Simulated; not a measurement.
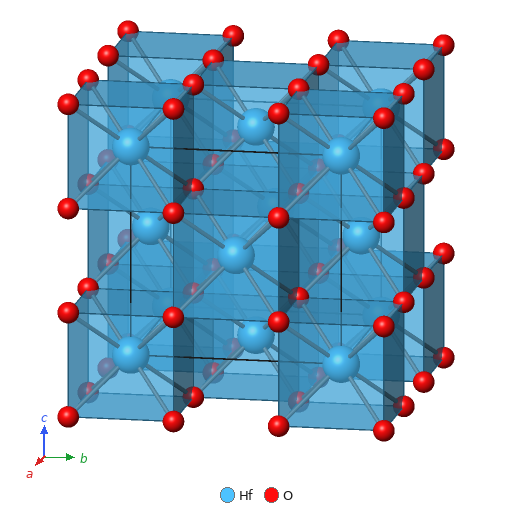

System: HfO₂, space group Fm-3m (No. 225). The picture shows the conventional cell.

The given structure:
```cif
data_structure
_symmetry_space_group_name_H-M 'P 1'
_symmetry_Int_Tables_number 1
_cell_length_a 3.5285
_cell_length_b 3.5285
_cell_length_c 3.5285
_cell_angle_alpha 60.000
_cell_angle_beta 60.000
_cell_angle_gamma 60.000
_cell_volume 31.06
loop_
_atom_site_label
_atom_site_type_symbol
_atom_site_fract_x
_atom_site_fract_y
_atom_site_fract_z
_atom_site_occupancy
Hf1 Hf 0.00000 0.00000 0.00000 1
O1 O 0.25000 0.25000 0.25000 1
O2 O 0.75000 0.75000 0.75000 1
```

Method: optical phonons of an insulator on the approach to the zone centre along x, y and z with the field of polar modes, imaginary frequencies are negative; plane waves with PAW datasets. Level: PBE, no spin polarisation.

- wave cutoff: 420 eV
- k mesh: 8×8×8
- occupations: fixed
- pressure: 18 GPa

Describe the result: the polar optical modes, transverse and longitudinal, approaching the zone centre along x.

The transverse (TO, twofold) lines lie at 279.8 and the longitudinal (LO) ones at 649.3 cm⁻¹, the same along x, y and z by the cubic symmetry.

```csv
at,frequency (cm⁻¹),degeneracy,dipole strength ((D/Å)²/amu)
x,279.8,2,52.7
x,618.8,3,0
x,649.3,1,26.4
```

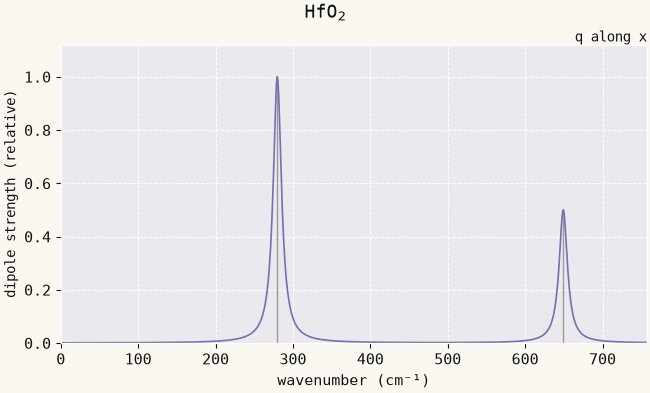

Lines are broadened by Lorentzians of 13 cm⁻¹ full width; the spectrum is scaled to its strongest line.

Time and hardware: the PBE phonon run behind this took 23 s (wall time) on one thread of Intel Xeon Platinum 8488C (Sapphire Rapids), with a peak memory of 0.62 GiB. Launch command: `dft run input.yaml --threads 1 --pin off --max-ram 3072MiB --backend cpu --events-out ev --progress --plain --runs-dir out`. The host was shared with other jobs. The program was a development build.
